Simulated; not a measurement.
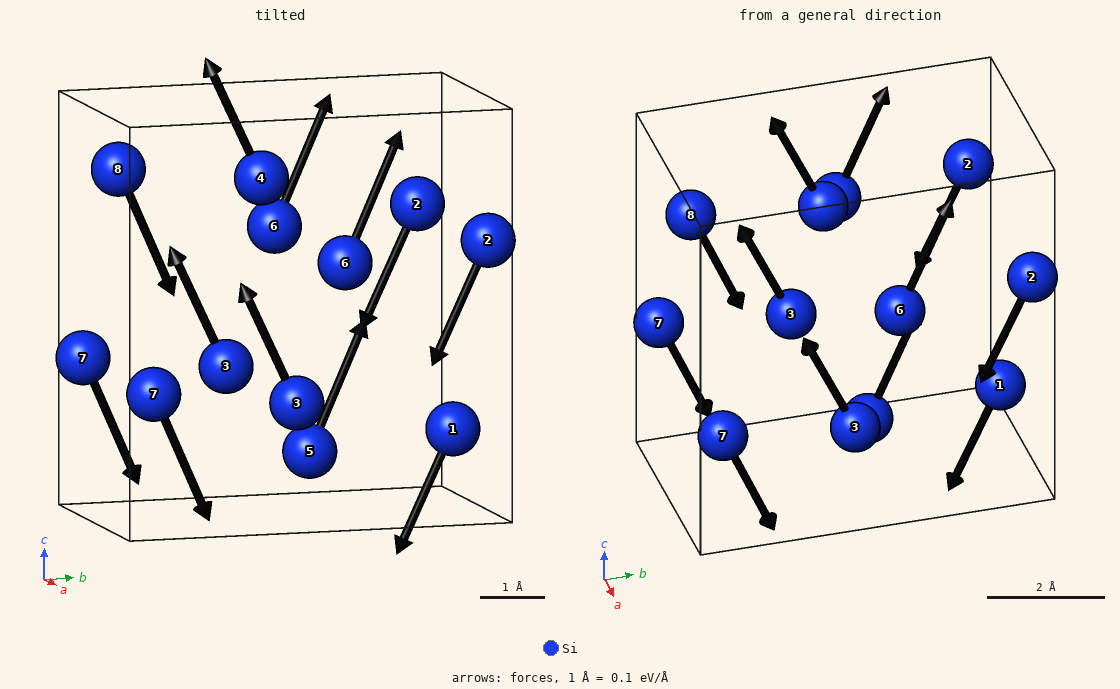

Spheres-only representation of a periodic structure, projected slightly off an axis and from a general direction. The frame is the simulation cell; atoms at its boundary are shown with their periodic copies. The arrows are the computed forces on the atoms.

System: Si. Results below were computed with an electronic-structure code, DFT r2SCAN, scalar-relativistic, plane waves, PAW; the settings were a kinetic-energy cutoff of 500 eV, an 8×4×4 sampling of the Brillouin zone, Gaussian smearing of 0.05 eV, no spin polarisation.

Is the structure at a minimum of the energy?

Answer. No. The atoms still feel forces of up to about 0.19 eV/Å, above a usual threshold of 0.01 to 0.03 eV/Å.

The model was built from a structure listed in the Materials Project. The cell was then strained or its atoms displaced on purpose. A calculation with the program used it as input.

The r2SCAN single point behind this (8 atoms in its input) needed 8.4 s (wall time) on 2 threads of Intel Xeon 6975P-C (Granite Rapids), with a peak memory of 0.7 GiB. The host was shared, and the program was a development build.
